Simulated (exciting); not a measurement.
**Ag: 6 runs along one coordinate**

System: Ag (1 atom in the cell).
Method: Kohn-Sham DFT of a periodic cell, PBEsol, all-electron LAPW+lo, shipped species files, no spin polarisation (exciting sodium).

The 6 runs differ only in the geometry, by an even scaling of the cell at fixed fractional positions. The structure derives from an entry of the Crystallography Open Database.

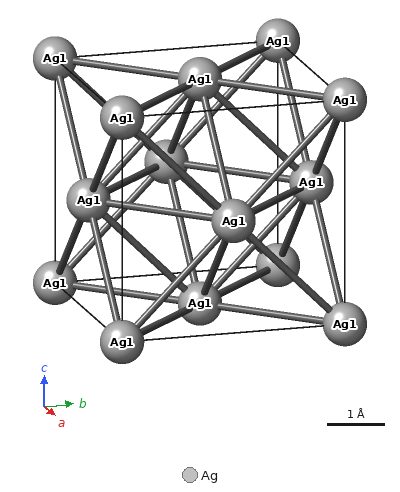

Figure 1. The structure of run 4 (ball-and-stick view of the cell 4 times as large as that of the calculation, set on its symmetry axes, seen slightly off an axis; atoms are numbered from 1 in the order of the input).

## Input of run 4
```
<input>
  <title>Ag</title>
  <structure speciespath="./" tshift="false">
    <crystal scale="1">
      <basevect>0.000000000000 3.885803276545 3.885803276545</basevect>
      <basevect>3.885803276545 0.000000000000 3.885803276545</basevect>
      <basevect>3.885803276545 3.885803276545 0.000000000000</basevect>
    </crystal>
    <species speciesfile="Ag.xml" rmt="2.3">
      <atom coord="0.000000000000 0.000000000000 0.000000000000"/>
    </species>
  </structure>
  <groundstate do="fromscratch" ngridk="11 11 11" rgkmax="9" gmaxvr="14" lmaxapw="10" lmaxmat="10" lmaxvr="8" xctype="GGA_PBE_SOL" stype="Fermi Dirac" swidth="0.00183747" nempty="12" ValenceRelativity="iora*" epsengy="1e-05" epspot="1e-05" maxscl="60" outputlevel="normal"/>
</input>
```

Command:
```bash
OMP_NUM_THREADS=1 exciting_smp
```

Lattice vectors (Å) and fractional positions of run 4:
```
   0.000000    2.056279    2.056279
   2.056279    0.000000    2.056279
   2.056279    2.056279    0.000000
Ag  0.000000  0.000000  0.000000
```

Run 3 has the same physical settings and fractional positions; its lattice vectors (Å) are:
```
   0.000000    2.042750    2.042750
   2.042750    0.000000    2.042750
   2.042750    2.042750    0.000000
```

## Results, with one run withheld

| run | volume per atom (Å³) | free energy per atom, from the lowest run given (meV) |
| --- | --- | --- |
| 1 | 16.025 | 6.57 |
| 2 | 16.366 | 0.00 |
| 3 | 17.048 | ? |
| 4 | 17.389 | 10.56 |
| 5 | 17.730 | 22.22 |
| 6 | 18.071 | 37.63 |

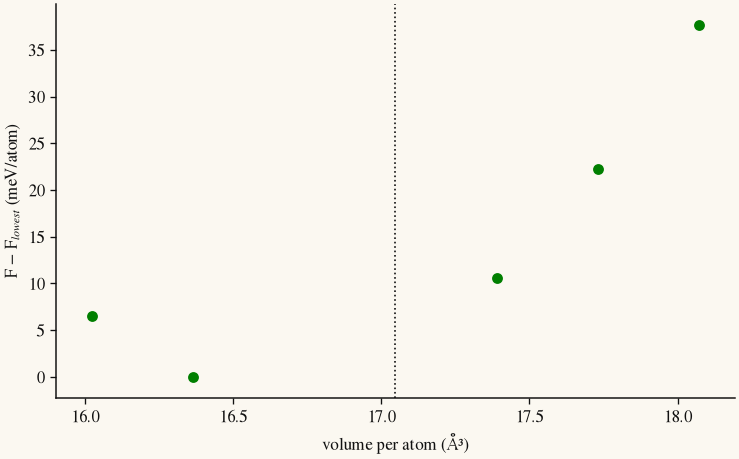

Figure 2. Free energy per atom of the runs given; the dotted line marks run 3.

What should run 3 give?

A cubic polynomial in V^(−2/3) (the Birch–Murnaghan form), fitted to the 5 runs given, misses them by at most 0.09 meV per atom. With x = V^(−2/3) − 0.15075 Å⁻², it reads F = 3.1854 − 3167 x + 5.5498e+05 x² + 6.9612e+05 x³ (meV per atom). At run 3 it gives 2.52 meV per atom, and the run itself gives 1.87. The fit has its minimum at 16.614 Å³ per atom, where V d²F/dV² gives 113 GPa: the bulk modulus at this level, since symmetry fixes the shape and the positions.

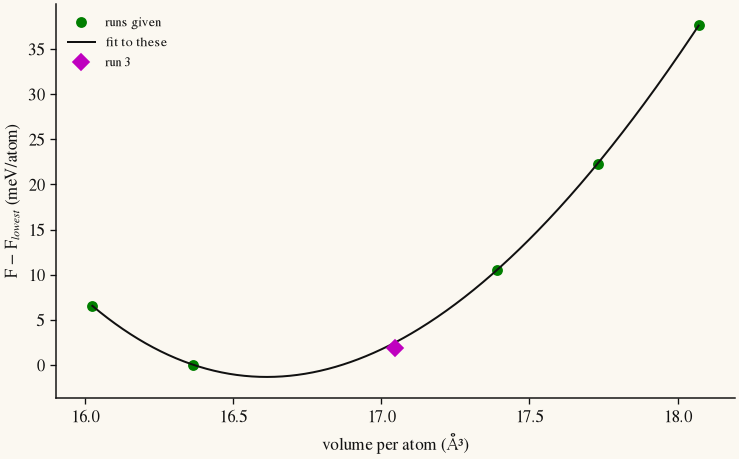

Figure 3. The fit and the withheld run.

## Some lines of the output (run 3)
```
[...]
 Total energy                               :     -5314.79526743
 Fermi energy                               :         0.30297705
 DOS at Fermi energy (states/Ha/cell)       :         9.08064170
 Absolute change in total energy   (target) :  0.329773E-02  ( 0.100000E-04)
 Total energy                               :     -5314.79549928
 Fermi energy                               :         0.30297739
 DOS at Fermi energy (states/Ha/cell)       :         9.08066080
 Absolute change in total energy   (target) :  0.231847E-03  ( 0.100000E-04)
 Total energy                               :     -5314.79550262
 DOS at Fermi energy (states/Ha/cell)       :         9.08066193
 Absolute change in total energy   (target) :  0.334668E-05  ( 0.100000E-04)
 Total energy                               :     -5314.79550478
 Absolute change in total energy   (target) :  0.215114E-05  ( 0.100000E-04)
 Total energy                               :     -5314.79550468
```

Wall-clock times: PBEsol single point, 22 s; PBEsol equation of state (5 runs), 23 to 26 s each. They ran on one thread of Intel Xeon Platinum 8259CL (Skylake/Cascade Lake). Each time covers all that its run computed. The hosts were shared, so the times are rough.
